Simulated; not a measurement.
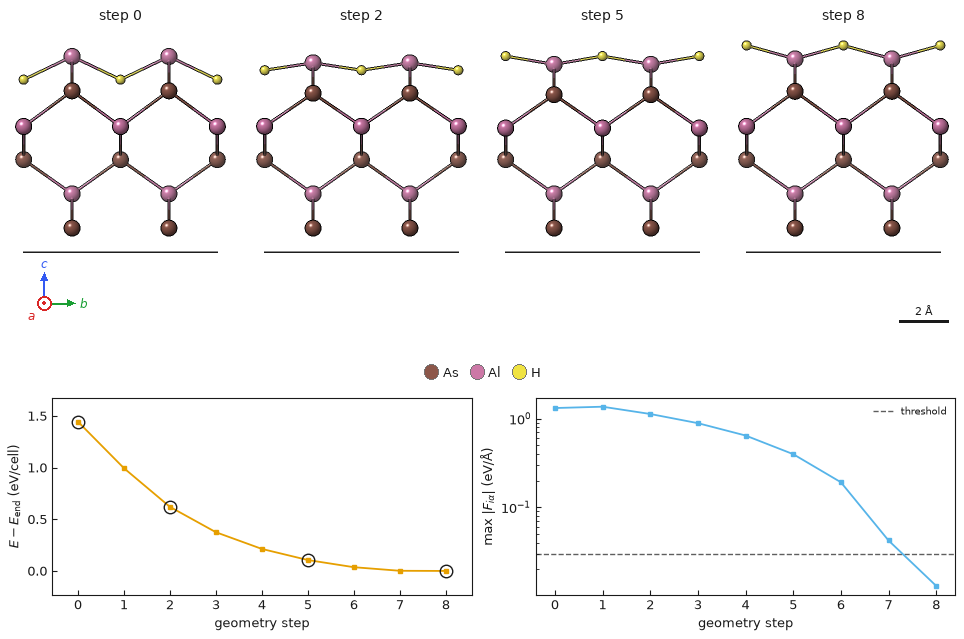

Frames of a constrained relaxation of a slab of composition Al3As3H (cut from the F-43m phase), marked on the history of the run. Style: ball-and-stick. Shown: the 1 × 2 repeat of the cell, outlined in the plane, without the vacuum, along the a axis.

Case: H put at a bridge Al-Al site. The slab is the (1 0 0) face of AlAs with H on it. 3 atoms are held fixed.

Theory: DFT PBEsol, scalar-relativistic, plane waves, PAW.

Input
```yaml
crystal:
  lattice:
    - [4.0125456562, 0.0, 0.0]
    - [0.0, 4.0125456562, 0.0]
    - [0.0, 0.0, 26.0932456083]
  atoms:
    - { symbol: As, position: [0.0, 0.5, 0.3257547999] }
    - { symbol: Al, position: [0.5, 0.5, 0.3801232422] }
    - { symbol: As, position: [0.5, 0.0, 0.4344916847] }
    - { symbol: Al, position: [0.0, 0.0, 0.4871067024] }
    - { symbol: As, position: [0.0, 0.5, 0.5437549896] }
    - { symbol: Al, position: [0.5, 0.5, 0.5983507225] }
    - { symbol: H, position: [0.5, 1.0, 0.5615595921], spin: 1.0 }
basis:
  ecutwfc: 420
kpoints:
  mp_grid: { grid: [7, 7, 1] }
hamiltonian:
  xc: pbesol
scf:
  occupations: { method: gaussian, width: 0.05 }
output:
  forces: true
  eigenvalues: true
  populations: true
  write_density: true
  write_potential: true
  elf: true
  volumetric_format: npy
magnetization:
  spin_polarized: true
relax:
  adjacent_minimum: "off"
  f_tol: 0.03
  max_steps: 70
  constraints: [{ sites: [0, 1, 2] }]
efield:
  axis: 3
  dipole_correction: true
  ramp_width: 0.04
```

Command:
```bash
dft run input.yaml --threads 2 --pin off --max-ram 5120MiB --backend cpu --events-out ev --progress --plain --runs-dir out
```

Describe the path.

Answer. The energy falls by 1.445 eV per cell of the calculation in 8 geometry steps. The largest force component left free by the constraints goes from 1.3 to 0.013 eV/Å. H7 moves most: 1.42 Å along the normal (+c). By element the largest moves are H 1.42 Å, Al 0.10 Å, As 0.02 Å. The cell stays as it was. Near-neighbour distances that change, for instance: Al6–H7 2.224 → 2.083 Å, As5–Al6 2.461 → 2.415 Å, Al4–As5 2.492 → 2.477 Å. Among the angles between lasting bonds that change: As5–Al6–As5 109.2° → 112.3°, Al6–As5–Al6 109.2° → 112.3°. The program noted that the starting moments weren't kept. Cost: 8.7 min on 2 threads of Arm Neoverse V2, with other jobs on the host, peak memory 0.87 GiB. From step 0 to 2: H7 moves most (0.39 Å), energy −0.825 eV per cell of the calculation. From step 2 to 5: H7 moves most (0.58 Å), energy −0.515 eV per cell of the calculation. From step 5 to 8: H7 moves most (0.44 Å), energy −0.106 eV per cell of the calculation.

Limits of the set-up: the periodic images lie only 4.0 Å apart, so the values are limited by the cell's size.
